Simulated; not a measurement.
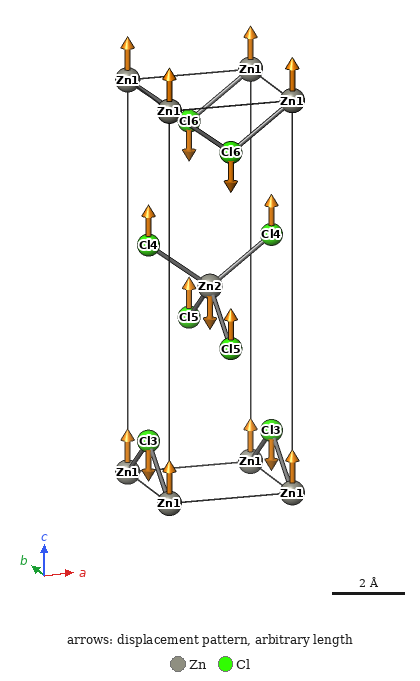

One vibrational mode of a crystal of ZnCl2 at the zone centre. The orange arrows are the displacements of the atoms (eigenvector over the root of the mass), of arbitrary overall length and sign. Style: ball-and-stick. Shown: the cell of the calculation, slightly off an axis.

Computed with DFT PBEsol, scalar-relativistic, plane waves, PAW. Settings: plane-wave cutoff 420 eV; k-point mesh 6 × 6 × 2; occupations gaussian; smearing width 0.05 eV; no spin polarisation.

Frequencies are those without the non-analytic (LO–TO) term.

Question: Give the symmetry, activity and frequency of this mode.

Answer: This is the B₁g mode at 309 cm⁻¹, the highest optical level, Raman-active by symmetry. All motion is along c; atoms of one kind move against one another, with no net shift of any sublattice; the kinetic energy is shared as Zn 51 %, Cl 49 %.

The PBEsol phonon run behind this took 18 s of wall time on 2 threads of Intel Xeon Platinum 8488C (Sapphire Rapids), with a peak memory of 0.55 GiB. The host was shared with other jobs. The program was a development build.
